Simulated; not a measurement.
# Al$_{2}$Cu: a changed input and its effect

System: Al$_{2}$Cu (Fmm2, 3 atoms in the cell).
Method of run A: DFT PBEsol, scalar-relativistic, plane waves, PAW, PAW set soft_1, no spin polarisation.

The structure derives from a Materials Project entry. Text and figures count atoms from 1; the logs count them from 0 in places.

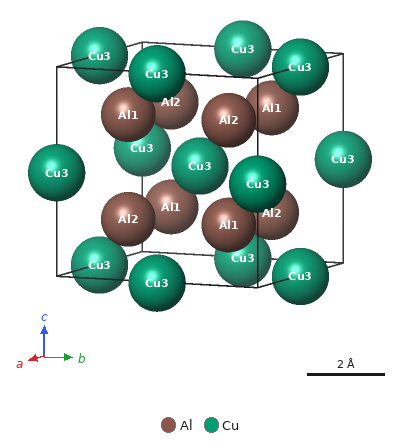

Fig. 1: The input geometry (spheres-only view of the cell 4 times as large as that of the calculation, set on its symmetry axes, seen slightly off an axis; atoms are numbered from 1 in the order of the input). An atom can appear more than once, as a periodic image.

**The input, run A**
```yaml
crystal:
  lattice:
    - [-1.9436262794, 1.9436262794, 2.863159453]
    - [1.9436262794, -1.9436262794, 2.863159453]
    - [1.9436262794, 1.9436262794, -2.863159453]
  atoms:
    - { symbol: Al, position: [0.7437133978, 0.2437133978, 0.4874267957] }
    - { symbol: Al, position: [0.2437133978, 0.7437133978, 0.4874267957] }
    - { symbol: Cu, position: [0.5053385641, 0.5053385641, 0.0106771283] }
basis:
  ecutwfc: 520.0
kpoints:
  mp_grid: { grid: [14, 14, 14] }
hamiltonian:
  xc: pbesol
  pseudopotentials: { kind: paw, paw: { folder: soft_1 } }
scf:
  occupations: { method: gaussian, width: 0.15 }
output:
  forces: true
  stress: true
  eigenvalues: true
```

Launched with:
```bash
dft run input.yaml --threads 2 --pin off --max-ram 4096MiB --backend cpu --events-out ev --progress --plain --runs-dir out
```

Hardware: 2 threads of Arm Neoverse N1, 98 GiB of memory available, shared host.

**Output, shortened to warnings, some set-up lines, iterations and results (run A)**
```
Warning: [file] the record states the generating functional pbe (its physics header spells it `PBE`), which answers neither for hamiltonian.xc's functional nor for the pbesol family's — results may be inconsistent (PPs are generated against a specific XC)
Warning: [file] the record states the generating functional pbe (its physics header spells it `PBE`), which answers neither for hamiltonian.xc's functional nor for the pbesol family's — results may be inconsistent (PPs are generated against a specific XC)
Basis set: ecut = 520 eV, 1179 PW (Γ), exchange–correlation on 60×60×60 points (8 copies of the dense FFT grid, shifted against one another)
Symmetry: 4 space group operations
k-points: 428 of 2744 (time reversal used)
Initial density: superposition of atomic densities (chi_scale 0.1, normalization cell, long waves kept (reshape's long-wave potential 0.00 eV rms))
[...]
SCF iter   1: F=—  HF=-7642.200060 eV  |F-HF|=—  |Δ(HF+E_count)|=         —  Δρ=3.59e-1  dr2=3.75e1  ethr=3.10e-3  ⟨swp⟩=5.2  Hψ=35774  notcnv=0
SCF iter   2: F=—  HF=-7639.056634 eV  |F-HF|=—  |Δ(HF+E_count)|=    3.14e0  Δρ=1.22e-1  dr2=5.13e0  ethr=3.10e-3  ⟨swp⟩=2.7  Hψ=18220  notcnv=0  defer=83
SCF iter   3: F=—  HF=-7638.442989 eV  |F-HF|=—  |Δ(HF+E_count)|=   6.14e-1  Δρ=5.49e-2  dr2=1.18e0  ethr=3.10e-3  ⟨swp⟩=2.0  Hψ=12350  notcnv=0  defer=97
SCF iter   4: F=—  HF=-7638.291699 eV  |F-HF|=—  |Δ(HF+E_count)|=   1.51e-1  Δρ=1.31e-2  dr2=1.04e-1  ethr=3.10e-3  ⟨swp⟩=2.6  Hψ=11195  notcnv=0  defer=96
SCF iter   5: F=—  HF=-7638.279174 eV  |F-HF|=—  |Δ(HF+E_count)|=   1.25e-2  Δρ=1.11e-3  dr2=2.22e-4  ethr=4.16e-4  ⟨swp⟩=2.4  Hψ=14172  notcnv=0  defer=96
SCF iter   6: F=—  HF=-7638.280010 eV  |F-HF|=—  |Δ(HF+E_count)|=   8.36e-4  Δρ=5.09e-4  dr2=1.06e-4  ethr=8.87e-7  ⟨swp⟩=2.0  Hψ=12748  notcnv=0  defer=96
SCF iter   7: F=—  HF=-7638.279959 eV  |F-HF|=—  |Δ(HF+E_count)|=   5.04e-5  Δρ=1.72e-4  dr2=8.15e-6  ethr=4.22e-7  ⟨swp⟩=2.0  Hψ=12073  notcnv=0  defer=96
SCF iter   8: F=—  HF=-7638.279959 eV  |F-HF|=—  |Δ(HF+E_count)|=   4.78e-8  Δρ=2.51e-5  dr2=4.26e-7  ethr=3.26e-8  ⟨swp⟩=1.8  Hψ=11248  notcnv=0  defer=96
SCF iter   9: F=-7638.279959 eV  HF=-7638.279959 eV  |F-HF|=2.18e-8  |Δ(HF+E_count)|=   7.65e-8  Δρ=6.97e-6  dr2=3.85e-8  ethr=4.00e-10  ⟨swp⟩=6.0  Hψ=34154  notcnv=0
SCF 1 converged in 9 iterations: F = -7638.279959 eV  dr2 = 3.85e-8
SCF converged after 9 iterations
Free energy (F): -7638.279959 eV
Harris-Foulkes:  -7638.279959 eV  (|F-HF|=2.18e-8)
Internal energy: -7638.270337 eV  (E = F + TS)
E sigma→0 (E₀):  -7638.275148 eV
Entropy (-TS):   -0.009623 eV (-3.208 meV/atom)
Fermi energy:    10.288604 eV
--- Per-component energies (eV) ---
  E_band       = -474.473064
  E_kinetic    = 315.004398
  E_local      = -6227.491839  (includes V_loc(G=0)·N_el)
  E_nonlocal   = 901.418588
  E_hartree    = 2712.629090
  E_xc         = -147.180317
  E_vxc        = -152.540601  (∫ρ·V_xc dr)
  E_paw        = -2686.288534  (= ΣΔE_a)
  E_vpaw       = -736.132140  (= ΣTr[D̂ρ^β])
  E_aug_tail   = 0.000347  (compensation charges beyond the density's cutoff)
  E_ewald      = -2506.606550
  E_core_change = 0.244481  (= ΣΔE_core)
  E_smearing   = -0.009623  (= −TS)
  E_closure    = -0.000000  (closes the sum)
  Σ components = -7638.279959   (vs F -7638.279959, Δ=0.00e0)
--- Forces (eV/Å), atoms counted from 1 ---
  atom   1  Al     0.22097096     0.22097096     0.00000000
  atom   2  Al     0.22097096     0.22097096    -0.00000000
  atom   3  Cu    -0.44194709    -0.44194709     0.00000000
  max |Σ_I F_I| component: 5.18e-6 eV/Å
--- Stress (GPa, compression-positive) ---
       12.035172      -0.115170      -0.000000
       -0.115170      12.035172       0.000000
       -0.000000       0.000000       7.471954
  P = ⅓ Tr σ = 10.5141 GPa (105.141 kbar)
```

For run B the input was changed thus:
```diff
-    - [-1.9436262794, 1.9436262794, 2.863159453]
-    - [1.9436262794, -1.9436262794, 2.863159453]
-    - [1.9436262794, 1.9436262794, -2.863159453]
+    - [-1.9976833853, 1.9976833853, 2.863159453]
+    - [1.9976833853, -1.9976833853, 2.863159453]
+    - [1.9976833853, 1.9976833853, -2.863159453]
```

What does this change do to the results?

With the same functional and potentials, run B lies 38.7 meV per atom lower. The pressure goes from 10.51 to 3.17 GPa. The largest force goes from 0.625 to 0.542 eV/Å. The volume per atom goes from 14.42 to 15.23 Å³. The number of SCF iterations is the same. The plane waves at Γ go from 1179 to 1243.

**Output, shortened to warnings, some set-up lines, iterations and results (run B)**
```
Warning: [file] the record states the generating functional pbe (its physics header spells it `PBE`), which answers neither for hamiltonian.xc's functional nor for the pbesol family's — results may be inconsistent (PPs are generated against a specific XC)
Warning: [file] the record states the generating functional pbe (its physics header spells it `PBE`), which answers neither for hamiltonian.xc's functional nor for the pbesol family's — results may be inconsistent (PPs are generated against a specific XC)
Basis set: ecut = 520 eV, 1243 PW (Γ), exchange–correlation on 60×60×60 points (8 copies of the dense FFT grid, shifted against one another)
Symmetry: 4 space group operations
k-points: 428 of 2744 (time reversal used)
Initial density: superposition of atomic densities (chi_scale 0.1, normalization cell, long waves kept (reshape's long-wave potential 0.00 eV rms))
[...]
SCF iter   1: F=—  HF=-7642.190004 eV  |F-HF|=—  |Δ(HF+E_count)|=         —  Δρ=3.49e-1  dr2=3.79e1  ethr=3.10e-3  ⟨swp⟩=5.2  Hψ=35538  notcnv=0
SCF iter   2: F=—  HF=-7639.174515 eV  |F-HF|=—  |Δ(HF+E_count)|=    3.02e0  Δρ=1.23e-1  dr2=5.45e0  ethr=3.10e-3  ⟨swp⟩=2.5  Hψ=18116  notcnv=0  defer=76
SCF iter   3: F=—  HF=-7638.561958 eV  |F-HF|=—  |Δ(HF+E_count)|=   6.13e-1  Δρ=5.39e-2  dr2=1.22e0  ethr=3.10e-3  ⟨swp⟩=2.0  Hψ=12334  notcnv=0  defer=88
SCF iter   4: F=—  HF=-7638.410739 eV  |F-HF|=—  |Δ(HF+E_count)|=   1.51e-1  Δρ=1.34e-2  dr2=1.14e-1  ethr=3.10e-3  ⟨swp⟩=2.6  Hψ=11256  notcnv=0  defer=90
SCF iter   5: F=—  HF=-7638.395272 eV  |F-HF|=—  |Δ(HF+E_count)|=   1.55e-2  Δρ=1.23e-3  dr2=3.33e-4  ethr=4.55e-4  ⟨swp⟩=2.6  Hψ=14252  notcnv=0  defer=90
SCF iter   6: F=—  HF=-7638.396023 eV  |F-HF|=—  |Δ(HF+E_count)|=   7.51e-4  Δρ=5.15e-4  dr2=1.33e-4  ethr=1.33e-6  ⟨swp⟩=2.0  Hψ=12806  notcnv=0  defer=90
SCF iter   7: F=—  HF=-7638.395969 eV  |F-HF|=—  |Δ(HF+E_count)|=   5.44e-5  Δρ=2.20e-4  dr2=1.42e-5  ethr=5.33e-7  ⟨swp⟩=2.0  Hψ=10890  notcnv=0  defer=90
SCF iter   8: F=—  HF=-7638.395968 eV  |F-HF|=—  |Δ(HF+E_count)|=   3.58e-7  Δρ=3.03e-5  dr2=7.14e-7  ethr=5.67e-8  ⟨swp⟩=1.1  Hψ=7418  notcnv=0  defer=90
SCF iter   9: F=-7638.395968 eV  HF=-7638.395968 eV  |F-HF|=4.25e-8  |Δ(HF+E_count)|=   1.36e-7  Δρ=7.76e-6  dr2=5.44e-8  ethr=4.00e-10  ⟨swp⟩=6.1  Hψ=35092  notcnv=0
SCF 1 converged in 9 iterations: F = -7638.395968 eV  dr2 = 5.44e-8
SCF converged after 9 iterations
Free energy (F): -7638.395968 eV
Harris-Foulkes:  -7638.395968 eV  (|F-HF|=4.25e-8)
Internal energy: -7638.385865 eV  (E = F + TS)
E sigma→0 (E₀):  -7638.390917 eV
Entropy (-TS):   -0.010104 eV (-3.368 meV/atom)
Fermi energy:    9.582638 eV
--- Per-component energies (eV) ---
  E_band       = -487.785779
  E_kinetic    = 311.940825
  E_local      = -6304.085949  (includes V_loc(G=0)·N_el)
  E_nonlocal   = 901.610203
  E_hartree    = 2744.981013
  E_xc         = -145.829403
  E_vxc        = -150.807841  (∫ρ·V_xc dr)
  E_paw        = -2686.349599  (= ΣΔE_a)
  E_vpaw       = -736.417194  (= ΣTr[D̂ρ^β])
  E_aug_tail   = 0.000357  (compensation charges beyond the density's cutoff)
  E_ewald      = -2460.897792
  E_core_change = 0.244481  (= ΣΔE_core)
  E_smearing   = -0.010104  (= −TS)
  E_closure    = -0.000000  (closes the sum)
  Σ components = -7638.395968   (vs F -7638.395968, Δ=0.00e0)
--- Forces (eV/Å), atoms counted from 1 ---
  atom   1  Al     0.19163765     0.19163765     0.00000000
  atom   2  Al     0.19163765     0.19163765    -0.00000000
  atom   3  Cu    -0.38328541    -0.38328541     0.00000000
  max |Σ_I F_I| component: 1.01e-5 eV/Å
--- Stress (GPa, compression-positive) ---
        3.597194      -0.094939      -0.000000
       -0.094939       3.597194       0.000000
       -0.000000       0.000000       2.320268
  P = ⅓ Tr σ = 3.1716 GPa (31.716 kbar)
```

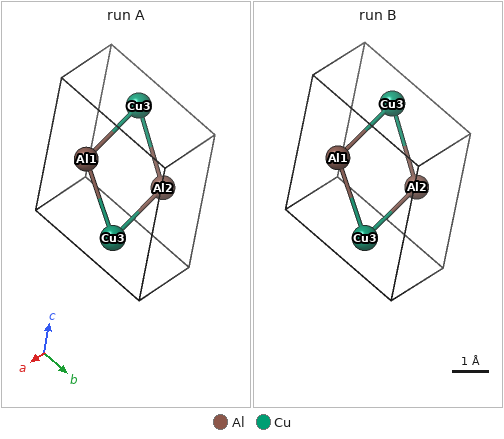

Fig. 2: The two input geometries at one scale (ball-and-stick view of the cell of the calculation, seen slightly off an axis). No atom moves by more than 0.005 Å relative to the cell. The drawn cell changes as follows: a = b = c 3.969 → 4.022 Å (+1.3 %), α 121.4° → 120.4°, β 121.4° → 120.4°, γ 87.7° → 89.2°; the volume changes by +5.6 %. Among the contacts that change: Al1–Cu3 2.451 → 2.496 Å.

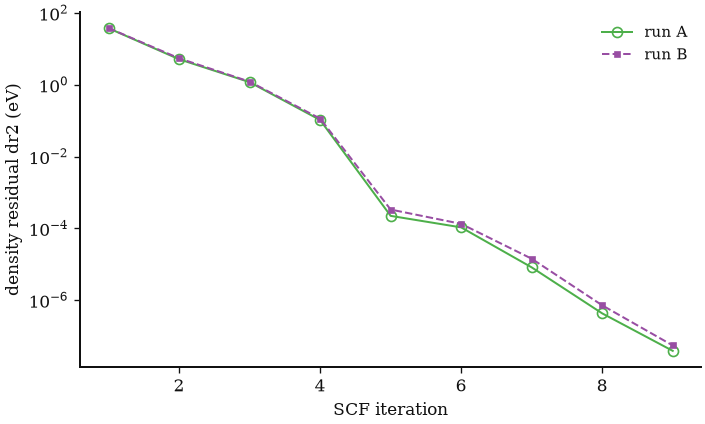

Fig. 3: Convergence of the two runs: density residual dr2 against the SCF iteration. Run A takes 9 iterations in all, and run B takes 9.

**The two runs side by side**

```csv
quantity,run A,run B
outcome,converged,converged
free energy per atom (eV),−2546.0933,−2546.1320
"energy per atom, smearing taken to zero (eV)",−2546.0917,−2546.1303
gap on the mesh (eV),0.00,0.00
pressure (GPa),10.51,3.17
volume per atom (Å³),14.42,15.23
largest force (eV/Å),0.625,0.542
SCF iterations,9,9
irreducible k-points,428,428
plane waves at Γ,1179,1243
wall time (shared host),38 s,45 s
```

For both runs: Warnings: the PAW datasets were made with another functional. For run A: The cell is under a pressure of 10.5 GPa at this level, so it is not at its volume of zero pressure.
